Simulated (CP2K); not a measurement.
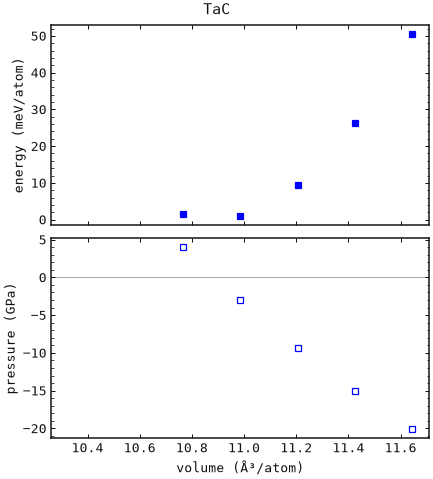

The picture above shows the energy and pressure against volume for TaC, space group Fm-3m (No. 225).

Cell as given: a = 3.144 Å, b = 3.144 Å, c = 3.144 Å, α = 60.00°, β = 60.00°, γ = 60.00°; 2 atoms.

Calculation (CP2K 2026.2): DFT in Gaussian orbitals with a plane-wave density, no spin polarisation; energies at scaled volumes of the given cell, shape and fractions fixed, counted from the fit's minimum, third-order Birch-Murnaghan fit. Level: PBEsol.

- k mesh: 10×10×10
- occupations: Fermi–Dirac
- smearing width: 0.05 eV
- potentials: GTH PBE with UZH TZVP basis
- density cutoff: 6123 eV
- program settings: ngrids 4, basis sets Ta TZVP-MOLOPT-PBE-GTH-q13, basis sets C TZVP-MOLOPT-PBE-GTH-q4, cutoff ry 450 Ry, rel cutoff ry 60 Ry

The points at volume 10.33 Å³/atom and 10.55 Å³/atom are left out of the plot. What values does the calculation give there?

```csv
volume (Å³/atom),energy (meV/atom),pressure (GPa)
10.33,34.03,20.35
10.55,12.14,11.73
```

The PBEsol equation of state behind this (2 atoms in its input) took 15 min (wall time) on one thread of Arm Neoverse V2. The host was shared with other jobs.
